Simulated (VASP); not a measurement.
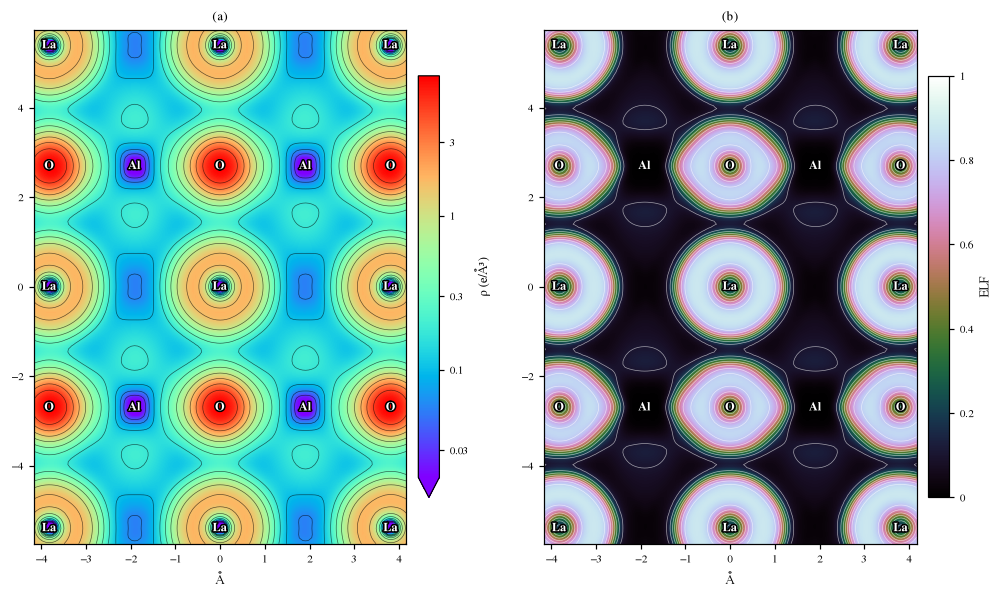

Figure. LaAlO₃. (a) valence charge density (pseudo); (b) electron localisation function on the (011) plane of the conventional cell.

Space group Pm-3m; computed pressure about 3 GPa in this cell.

All numbers below come from VASP Kohn-Sham DFT of a periodic cell, RPBE, VASP PAW PBE potentials, materialsproject (VASP).

Core electrons are frozen (PAW), and the valence fields are smoothed inside the atomic spheres.

**What do the fields say about this system?**

- Atoms in the plane: La, Al and O.
- Al–O (1.91 Å): the density is about 0.56 e/Å³ at the midpoint; the ELF peaks at about 0.85 in the valence shell of O, 0.7 Å from its nucleus, and is about 0.75 at the midpoint.
- La–O (2.70 Å): the density is about 0.25 e/Å³ at the midpoint; the ELF is about 0.15 at the midpoint: an ionic contact with no shared pair.
- Between the atoms the lowest density in this plane is 0.06 e/Å³.
- The features right at La lie inside the PAW spheres, where the map follows smoothed inner orbitals and isn't to be read closely.

**Metal or insulator at this level of theory?**

It is gapped, with a Kohn–Sham gap of 3.6 eV on the k-point mesh (the band edges may lie off the mesh, which would make the gap smaller).

Cost: the RPBE single point behind this (5 atoms in its input) took 11 s on one MPI rank of Intel Xeon 6975P-C (Granite Rapids). Launch command: `mpirun -np 1 vasp_std > vasp.out`. The host was shared with other jobs, which can slow a run.
